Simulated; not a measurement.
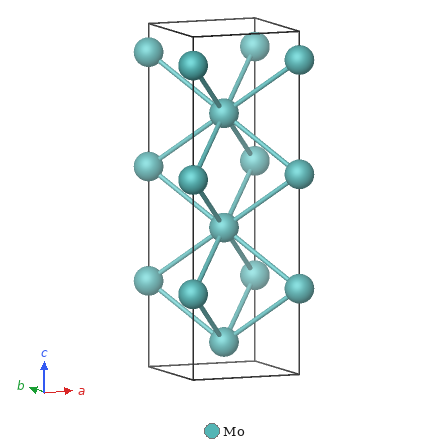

System: Mo, space group Im-3m (No. 229). The picture shows the cell.

Starting cell:
```xyz
6
Lattice="-3.1604 0.0000 0.0000 0.0000 -3.1604 0.0000 0.0000 0.0000 9.4813" Properties=species:S:1:pos:R:3 pbc="T T T"
Mo   -1.5802   -1.5802    0.7900
Mo    0.0000    0.0000    8.6910
Mo   -1.5802   -1.5802    3.9504
Mo    0.0000    0.0000    2.3702
Mo   -1.5802   -1.5802    7.1108
Mo    0.0000    0.0000    5.5306
```

Calculation: rigid slide of a crystal across a plane by tilting cell vector c, one fault a cell, unrelaxed, by plane-wave density functional theory with PAW datasets, free energies less that of the undisturbed cell; scalar-relativistic. Level: PBE, no spin polarisation.

```tsv
setting	value
wave cutoff	420 eV
k mesh	19×19×7
occupations	Gaussian
smearing width	0.15 eV
k shift	(0, 0, 0) (mesh steps)
start	relaxed
height of the cut	0 (fraction of cell vector c)
slip vector	(1, 0) (multiples of cell vectors a and b)
```

The points at slip 0.6 and 0.8 follow from computed ones by symmetry.

Predict the fault energy and shear traction against slip. The slip takes the values 0.0, 0.1, 0.2, 0.3, 0.4, 0.6, 0.8.

The highest fault energy among the points, a lower bound to the barrier to rigid slip along this vector, is 3960 mJ/m² at slip 0.4; no local minimum, hence no metastable fault, shows among the points. The shear traction goes from 0.00 GPa at slip 0.0 to −37.40 GPa at 0.8, not monotonically, with a high of 47.75 GPa at 0.3.

| slip (fraction of the slip vector) | fault energy (mJ/m²) | shear traction (GPa) |
| --- | --- | --- |
| 0.0 | 0.0 | 0.00 |
| 0.1 | 289.4 | 18.50 |
| 0.2 | 1177.4 | 37.40 |
| 0.3 | 2564.6 | 47.75 |
| 0.4 | 3962.1 | 36.12 |
| 0.6 | 3962.1 | −36.12 |
| 0.8 | 1177.4 | −37.40 |

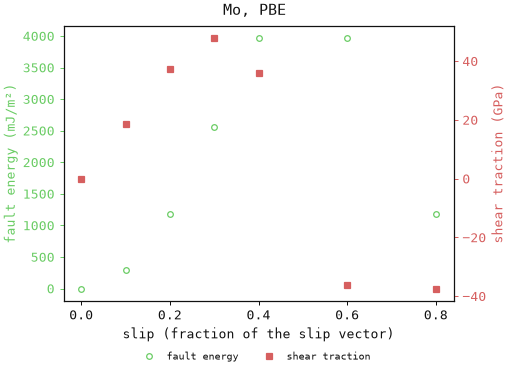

Cost: 5 of the runs behind this (PBE single point; inputs of 6 atoms) took 22 to 96 s of wall time each (median 71 s), on 2 threads of Arm Neoverse V1. Launch command: `dft run input.yaml --threads 2 --pin off --max-ram 5120MiB --backend cpu --events-out ev --progress --plain --runs-dir out`. The hosts were shared, so the times are rough. The program was a development build.
